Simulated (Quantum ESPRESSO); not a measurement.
GaN: single-point calculation

GaN (P6₃mc, 4 atoms in the cell), computed with Kohn-Sham DFT of a periodic cell, PBE, SG15 PBE 1.2, no spin polarisation (Quantum ESPRESSO 7.5).

The structure derives from an entry of the Crystallography Open Database.

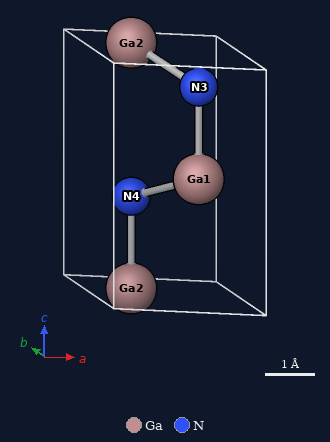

*The input geometry (ball-and-stick view of the cell of the calculation, seen slightly off an axis; atoms are numbered from 1 in the order of the input).*

## Input file
```
&CONTROL
  calculation = 'scf'
  prefix = 'pwscf'
  outdir = './tmp'
  pseudo_dir = './pseudo'
  tprnfor = .true.
  tstress = .true.
  disk_io = 'nowf'
/
&SYSTEM
  ibrav = 0
  nat = 4
  ntyp = 2
  ecutwfc = 70
  nbnd = 26
  occupations = 'smearing'
  smearing = 'fd'
  degauss = 0.00367493
/
&ELECTRONS
  conv_thr = 8d-10
  electron_maxstep = 120
  mixing_beta = 0.5
/
ATOMIC_SPECIES
Ga    69.7230 Ga_ONCV_PBE-1.2.upf
N     14.0070 N_ONCV_PBE-1.2.upf
CELL_PARAMETERS angstrom
   3.1800000000    0.0000000000    0.0000000000
  -1.5900000000    2.7539607840    0.0000000000
   0.0000000000    0.0000000000    5.1660000000
ATOMIC_POSITIONS crystal
Ga     0.6666666667    0.3333333333    0.5000000000
Ga     0.3333333333    0.6666666667    0.0000000000
N      0.6666666667    0.3333333333    0.8750000000
N      0.3333333333    0.6666666667    0.3750000000
K_POINTS automatic
6 6 4 0 0 0
```

Hardware: 2 threads of Arm Neoverse V2, 24 GiB of memory available, shared host.

Command:
```bash
OMP_NUM_THREADS=2 pw.x -in pw.in > pw.out
```

## Output
```
This program is part of the open-source Quantum ESPRESSO suite
     for quantum simulation of materials; please cite
         "P. Giannozzi et al., J. Phys.:Condens. Matter 21 395502 (2009);
         "P. Giannozzi et al., J. Phys.:Condens. Matter 29 465901 (2017);
         "P. Giannozzi et al., J. Chem. Phys. 152 154105 (2020);
          URL
     in publications or presentations arising from this work. More details at

     Message from routine setup:
     using ibrav=0 with symmetry is DISCOURAGED, use correct ibrav instead

     G-vector sticks info
     --------------------
     sticks:   dense  smooth     PW     G-vecs:    dense   smooth      PW
     Sum         691     691    211                24141    24141    3971

     Using Slab Decomposition

     bravais-lattice index     =            0
     lattice parameter (alat)  =       6.0093  a.u.
     unit-cell volume          =     305.3064 (a.u.)^3
     number of atoms/cell      =            4
     number of atomic types    =            2
     number of electrons       =        36.00
     number of Kohn-Sham states=           26
     kinetic-energy cutoff     =      70.0000  Ry
     charge density cutoff     =     280.0000  Ry
     scf convergence threshold =      8.0E-10
     mixing beta               =       0.5000
     number of iterations used =            8  plain     mixing
     Exchange-correlation= PBE
                           (   1   4   3   4   0   0   0)

     celldm(1)=   6.009329  celldm(2)=   0.000000  celldm(3)=   0.000000
     celldm(4)=   0.000000  celldm(5)=   0.000000  celldm(6)=   0.000000

     crystal axes: (cart. coord. in units of alat)
               a(1) = (   1.000000   0.000000   0.000000 )
               a(2) = (  -0.500000   0.866025   0.000000 )
               a(3) = (   0.000000   0.000000   1.624528 )

     reciprocal axes: (cart. coord. in units 2 pi/alat)
               b(1) = (  1.000000  0.577350 -0.000000 )
               b(2) = (  0.000000  1.154701  0.000000 )
               b(3) = (  0.000000 -0.000000  0.615563 )

     PseudoPot. # 1 for Ga read from file:
     Ga_ONCV_PBE-1.2.upf
     Pseudo is Norm-conserving, Zval = 13.0
     Generated using ONCVPSP code by D. R. Hamann
     Using radial grid of  602 points,  6 beta functions with:
                l(1) =   0
                l(2) =   0
                l(3) =   1
                l(4) =   1
                l(5) =   2
                l(6) =   2

     PseudoPot. # 2 for N  read from file:
     N_ONCV_PBE-1.2.upf
     Pseudo is Norm-conserving, Zval =  5.0
     Generated using ONCVPSP code by D. R. Hamann
     Using radial grid of  602 points,  4 beta functions with:
                l(1) =   0
                l(2) =   0
                l(3) =   1
                l(4) =   1

     atomic species   valence    mass     pseudopotential
     Ga               13.00    69.72300     Ga( 1.00)
     N                 5.00    14.00700     N ( 1.00)

     12 Sym. Ops. (no inversion) found ( 6 have fractional translation)

   Cartesian axes

     site n.     atom                  positions (alat units)
         1        Ga     tau(   1) = (   0.5000000   0.2886751   0.8122642  )
         2        Ga     tau(   2) = (  -0.0000000   0.5773503   0.0000000  )
         3        N      tau(   3) = (   0.5000000   0.2886751   1.4214623  )
         4        N      tau(   4) = (  -0.0000000   0.5773503   0.6091981  )

     number of k points=    21  Fermi-Dirac smearing, width (Ry)=  0.0037
                       cart. coord. in units 2pi/alat
        k(    1) = (   0.0000000   0.0000000   0.0000000), wk =   0.0138889
        k(    2) = (   0.0000000   0.0000000   0.1538908), wk =   0.0277778
        k(    3) = (   0.0000000   0.0000000  -0.3077816), wk =   0.0138889
        k(    4) = (   0.0000000   0.1924501   0.0000000), wk =   0.0833333
        k(    5) = (   0.0000000   0.1924501   0.1538908), wk =   0.1666667
        k(    6) = (   0.0000000   0.1924501  -0.3077816), wk =   0.0833333
        k(    7) = (   0.0000000   0.3849002   0.0000000), wk =   0.0833333
        k(    8) = (   0.0000000   0.3849002   0.1538908), wk =   0.1666667
        k(    9) = (   0.0000000   0.3849002  -0.3077816), wk =   0.0833333
        k(   10) = (   0.0000000  -0.5773503   0.0000000), wk =   0.0416667
        k(   11) = (   0.0000000  -0.5773503   0.1538908), wk =   0.0833333
        k(   12) = (   0.0000000  -0.5773503  -0.3077816), wk =   0.0416667
        k(   13) = (   0.1666667   0.2886751   0.0000000), wk =   0.0833333
        k(   14) = (   0.1666667   0.2886751   0.1538908), wk =   0.1666667
        k(   15) = (   0.1666667   0.2886751  -0.3077816), wk =   0.0833333
        k(   16) = (   0.1666667   0.4811252   0.0000000), wk =   0.1666667
        k(   17) = (   0.1666667   0.4811252   0.1538908), wk =   0.3333333
        k(   18) = (   0.1666667   0.4811252  -0.3077816), wk =   0.1666667
        k(   19) = (   0.3333333   0.5773503   0.0000000), wk =   0.0277778
        k(   20) = (   0.3333333   0.5773503   0.1538908), wk =   0.0555556
        k(   21) = (   0.3333333   0.5773503  -0.3077816), wk =   0.0277778

     Dense  grid:    24141 G-vectors     FFT dimensions: (  36,  36,  54)

     Initial potential from superposition of free atoms

     starting charge      35.8431, renormalised to      36.0000
     Starting wfcs are random

     Self-consistent Calculation

     iteration #  1     ecut=    70.00 Ry     beta= 0.50
     Davidson diagonalization with overlap
     ethr =  1.00E-02,  avg # of iterations = 11.4

     total energy              =    -302.16747620 Ry
     estimated scf accuracy    <       1.04924542 Ry

     iteration #  2     ecut=    70.00 Ry     beta= 0.50
     Davidson diagonalization with overlap
     ethr =  2.91E-03,  avg # of iterations =  2.0

     total energy              =    -302.48954418 Ry
     estimated scf accuracy    <       0.19154607 Ry

     iteration #  3     ecut=    70.00 Ry     beta= 0.50
     Davidson diagonalization with overlap
     ethr =  5.32E-04,  avg # of iterations =  2.0

     total energy              =    -302.52204248 Ry
     estimated scf accuracy    <       0.00741360 Ry

     iteration #  4     ecut=    70.00 Ry     beta= 0.50
     Davidson diagonalization with overlap
     ethr =  2.06E-05,  avg # of iterations =  3.8

     total energy              =    -302.52264070 Ry
     estimated scf accuracy    <       0.00036887 Ry

     iteration #  5     ecut=    70.00 Ry     beta= 0.50
     Davidson diagonalization with overlap
     ethr =  1.02E-06,  avg # of iterations =  3.8

     total energy              =    -302.52272379 Ry
     estimated scf accuracy    <       0.00000674 Ry

     iteration #  6     ecut=    70.00 Ry     beta= 0.50
     Davidson diagonalization with overlap
     ethr =  1.87E-08,  avg # of iterations =  3.2

     total energy              =    -302.52272687 Ry
     estimated scf accuracy    <       0.00000235 Ry

     iteration #  7     ecut=    70.00 Ry     beta= 0.50
     Davidson diagonalization with overlap
     ethr =  6.53E-09,  avg # of iterations =  2.0

     total energy              =    -302.52272730 Ry
     estimated scf accuracy    <       0.00000002 Ry

     iteration #  8     ecut=    70.00 Ry     beta= 0.50
     Davidson diagonalization with overlap
     ethr =  4.81E-11,  avg # of iterations =  3.9

     total energy              =    -302.52272731 Ry
     estimated scf accuracy    <       0.00000002 Ry

     iteration #  9     ecut=    70.00 Ry     beta= 0.50
     Davidson diagonalization with overlap
     ethr =  4.81E-11,  avg # of iterations =  2.0

     End of self-consistent calculation

          k = 0.0000 0.0000 0.0000 (  3013 PWs)   bands (ev):

    -5.1373  -4.2362  -2.6811  -2.6608  -2.6608  -2.5977  -2.5977  -2.4099
    -2.4099  -2.3103  -2.3103  -1.0086   3.7645   9.8332   9.8332  10.8300
    10.8907  10.8907  12.9154  15.2372  20.1623  20.8578  20.8578  21.7897
    22.7028  22.7028

          k = 0.0000 0.0000 0.1539 (  2966 PWs)   bands (ev):

    -4.9596  -4.3044  -2.6567  -2.6567  -2.6229  -2.6118  -2.6118  -2.3900
    -2.3900  -2.3196  -2.3196  -1.5773   4.8352   9.3490   9.9818   9.9818
    10.7293  10.7293  14.0909  15.3443  19.7773  20.5705  20.9433  20.9433
    22.1831  22.1831

          k = 0.0000 0.0000-0.3078 (  2990 PWs)   bands (ev):

    -4.5726  -4.5726  -2.6394  -2.6394  -2.6394  -2.6394  -2.3504  -2.3504
    -2.3504  -2.3504  -2.3182  -2.3182   7.0279   7.0279  10.3486  10.3486
    10.3486  10.3486  15.2278  15.2278  19.4688  19.4688  21.3774  21.3774
    21.3774  21.3774

          k = 0.0000 0.1925 0.0000 (  3002 PWs)   bands (ev):

    -4.8840  -4.1791  -2.6474  -2.6268  -2.5835  -2.5473  -2.5472  -2.4313
    -2.4086  -2.3465  -2.3044  -0.8192   4.1527   8.1535   9.1815   9.3226
    10.5404  10.6534  14.4211  16.5097  19.1123  19.8744  21.4388  21.4412
    22.4196  23.2048

          k = 0.0000 0.1925 0.1539 (  3004 PWs)   bands (ev):

    -4.7320  -4.2250  -2.6389  -2.6189  -2.5897  -2.5625  -2.5218  -2.3933
    -2.3903  -2.3461  -2.3168  -1.3483   5.0793   8.2831   8.6108   9.5012
    10.1741  10.4396  14.9912  16.5809  18.8199  19.4945  20.9026  21.5626
    21.8386  22.7737

          k = 0.0000 0.1925-0.3078 (  3012 PWs)   bands (ev):

    -4.4205  -4.4205  -2.6142  -2.6142  -2.5945  -2.5945  -2.4345  -2.4345
    -2.3509  -2.3509  -2.0733  -2.0733   6.8638   6.8638   9.2394   9.2394
     9.9529   9.9529  16.1238  16.1238  18.7020  18.7020  21.1331  21.1331
    22.0356  22.0356

          k = 0.0000 0.3849 0.0000 (  3024 PWs)   bands (ev):

    -4.4266  -4.1038  -2.6101  -2.5915  -2.5132  -2.4495  -2.4480  -2.4126
    -2.3646  -2.2937  -1.9776  -0.4484   4.9004   5.9674   6.9942   8.4858
     9.5891  10.1527  15.8417  16.7009  17.6549  19.4038  21.2989  21.5577
    22.5762  24.2905

          k = 0.0000 0.3849 0.1539 (  3017 PWs)   bands (ev):

    -4.3422  -4.1151  -2.6183  -2.5693  -2.5454  -2.4663  -2.4486  -2.3962
    -2.3571  -2.3075  -1.8571  -0.8144   4.9100   6.1855   7.1804   8.7012
     9.6940   9.8720  15.3840  16.6670  18.1533  19.1469  20.9661  21.9562
    21.9793  23.8980

          k = 0.0000 0.3849-0.3078 (  3020 PWs)   bands (ev):

    -4.1904  -4.1904  -2.6023  -2.6023  -2.5161  -2.5161  -2.4145  -2.4145
    -2.3355  -2.3355  -1.4506  -1.4506   5.4002   5.4002   8.7877   8.7877
     9.2550   9.2550  15.8289  15.8289  18.7772  18.7772  20.9487  20.9487
    22.9500  22.9500

          k = 0.0000-0.5774 0.0000 (  3026 PWs)   bands (ev):

    -4.2537  -4.0836  -2.6136  -2.5894  -2.4947  -2.4506  -2.4031  -2.3967
    -2.3208  -2.2850  -1.1333  -0.5765   4.4189   5.6121   6.6294   8.1214
     8.6366   9.9078  15.9968  16.5378  16.9913  19.5817  21.3141  21.3526
    23.4162  24.3757

          k = 0.0000-0.5774 0.1539 (  3022 PWs)   bands (ev):

    -4.2028  -4.0826  -2.6265  -2.5603  -2.5378  -2.4540  -2.4250  -2.3557
    -2.3193  -2.2974  -1.0754  -0.6737   4.1444   5.0076   7.5631   8.3500
     9.1720   9.6030  15.2613  16.0356  18.5289  18.8201  21.2701  21.7773
    21.8711  24.4622

          k = 0.0000-0.5774-0.3078 (  3020 PWs)   bands (ev):

    -4.1159  -4.1159  -2.6162  -2.6162  -2.4899  -2.4899  -2.3799  -2.3799
    -2.3132  -2.3132  -0.8974  -0.8974   4.2619   4.2619   8.9397   8.9397
     8.9722   8.9722  15.3530  15.3530  18.7593  18.7593  20.9422  20.9422
    23.1774  23.1774

          k = 0.1667 0.2887 0.0000 (  3010 PWs)   bands (ev):

    -4.5285  -4.1184  -2.6155  -2.5920  -2.5239  -2.4997  -2.4505  -2.3897
    -2.3782  -2.3306  -2.1645  -0.5176   4.7989   6.8174   7.2143   8.4811
     9.8761   9.9596  15.9167  17.8420  18.2122  18.6007  21.0229  21.2279
    22.0041  24.3167

          k = 0.1667 0.2887 0.1539 (  3030 PWs)   bands (ev):

    -4.4261  -4.1365  -2.5983  -2.5951  -2.5384  -2.5247  -2.4291  -2.4236
    -2.3556  -2.3390  -2.0528  -0.9495   5.2277   6.8808   7.4431   8.4346
     9.5643   9.9519  15.9304  17.5952  18.2323  18.7691  20.5748  21.1228
    22.1164  23.6131

          k = 0.1667 0.2887-0.3078 (  3016 PWs)   bands (ev):

    -4.2364  -4.2364  -2.5781  -2.5781  -2.5505  -2.5505  -2.4451  -2.4451
    -2.3405  -2.3405  -1.6455  -1.6455   6.0443   6.0443   8.7567   8.7567
     9.0722   9.0722  16.6264  16.6264  18.6242  18.6242  20.5759  20.5759
    22.7336  22.7336

          k = 0.1667 0.4811 0.0000 (  3017 PWs)   bands (ev):

    -4.2419  -4.0886  -2.6369  -2.5536  -2.4650  -2.4502  -2.4288  -2.4078
    -2.3465  -2.3109  -1.3015  -0.3631   4.8605   5.8241   6.6642   7.2367
     8.8475   9.1220  16.7212  17.3224  17.7394  19.3198  20.6429  21.3733
    22.6769  24.4918

          k = 0.1667 0.4811 0.1539 (  3020 PWs)   bands (ev):

    -4.1922  -4.0847  -2.6062  -2.5711  -2.5166  -2.4519  -2.4296  -2.3868
    -2.3384  -2.3284  -1.2042  -0.5392   4.5897   5.3885   7.1056   7.8794
     8.6792   9.3753  16.2103  17.4063  18.1938  19.0911  20.3898  20.6746
    22.8630  24.2451

          k = 0.1667 0.4811-0.3078 (  3030 PWs)   bands (ev):

    -4.1108  -4.1108  -2.5811  -2.5811  -2.5100  -2.5100  -2.4076  -2.4076
    -2.3310  -2.3310  -0.9133  -0.9133   4.7215   4.7215   7.8195   7.8195
     9.2182   9.2182  16.3917  16.3917  19.0559  19.0559  20.0652  20.0652
    23.4112  23.4112

          k = 0.3333 0.5774 0.0000 (  3006 PWs)   bands (ev):

    -4.1229  -4.1229  -2.6660  -2.4574  -2.4574  -2.4397  -2.4245  -2.4245
    -2.3781  -2.3288  -0.5849  -0.5849   5.5524   5.5524   5.5679   7.8590
     7.8590   8.1829  16.0476  18.7937  18.7937  19.3339  20.8380  20.8380
    23.5757  23.5757

          k = 0.3333 0.5774 0.1539 (  3027 PWs)   bands (ev):

    -4.1000  -4.1000  -2.6256  -2.5115  -2.5115  -2.4485  -2.3839  -2.3839
    -2.3827  -2.3659  -0.5785  -0.5785   5.0542   5.0542   5.8690   7.6717
     8.6721   8.6721  16.8073  18.1841  18.1841  19.1175  20.2248  20.2248
    24.0919  24.5480

          k = 0.3333 0.5774-0.3078 (  3042 PWs)   bands (ev):

    -4.0764  -4.0764  -2.5445  -2.5445  -2.5260  -2.5260  -2.3901  -2.3901
    -2.3649  -2.3649  -0.5720  -0.5720   4.7047   4.7047   6.6768   6.6768
     9.3916   9.3916  17.4201  17.4201  18.2392  18.2392  20.0159  20.0159
    24.9657  24.9657

     the Fermi energy is    11.9796 ev

!    total energy              =    -302.52272731 Ry
     estimated scf accuracy    <          9.8E-11 Ry
     smearing contrib. (-TS)   =      -0.00000000 Ry
     internal energy E=F+TS    =    -302.52272731 Ry

     The total energy is F=E-TS. E is the sum of the following terms:
     one-electron contribution =    -106.62221914 Ry
     hartree contribution      =      84.69767185 Ry
     xc contribution           =     -46.59123165 Ry
     ewald contribution        =    -234.00694837 Ry

     convergence has been achieved in   9 iterations

     Forces acting on atoms (cartesian axes, Ry/au):

     atom    1 type  1   force =     0.00000000   -0.00000000   -0.00572074
     atom    2 type  1   force =     0.00000000    0.00000000   -0.00572074
     atom    3 type  2   force =     0.00000000    0.00000000    0.00572074
     atom    4 type  2   force =     0.00000000    0.00000000    0.00572074

     Total force =     0.011441     Total SCF correction =     0.000001

     Computing stress (Cartesian axis) and pressure

          total   stress  (Ry/bohr**3)                   (kbar)     P=       51.41
   0.00030488   0.00000000   0.00000000           44.85        0.00        0.00
   0.00000000   0.00030488   0.00000000            0.00       44.85        0.00
   0.00000000   0.00000000   0.00043868            0.00        0.00       64.53

=------------------------------------------------------------------------------=
   JOB DONE.
=------------------------------------------------------------------------------=
```

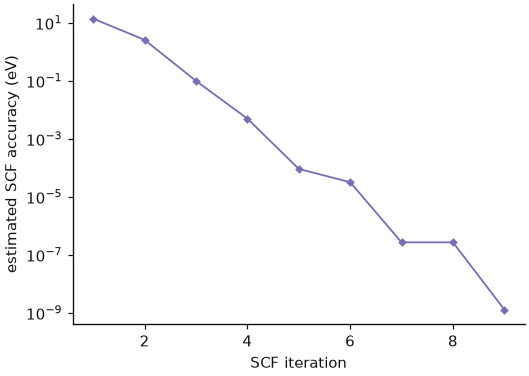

*Convergence of the self-consistent field: estimated SCF accuracy against the iteration.*

The field takes 9 iterations in all.

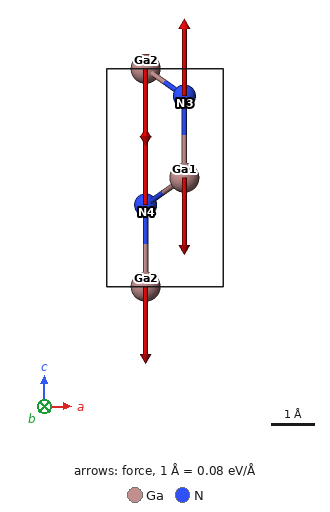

*Forces on the atoms as red arrows (ball-and-stick view of the cell of the calculation, along the b axis; atoms are numbered from 1 in the order of the input).*

The largest act on N3, N4 (0.15 eV/Å); Ga1, Ga2 (0.15 eV/Å). The geometry is not a stationary point of this energy.

## Results in brief

```csv
quantity,value
outcome,converged
space group (tolerance 0.01 Å),P6₃mc (186)
electrons treated,36
free energy,−4116.0314 eV
Fermi energy,11.980 eV
gap on the k-point mesh,2.02 eV
pressure,5.14 GPa
largest force (length of the vector),0.147 eV/Å
wall time,43 s (CPU time 85 s)
peak memory,0.07 GiB
```

## Notes

The cell is under a pressure of 5.1 GPa at this level, so it is not at its volume of zero pressure.
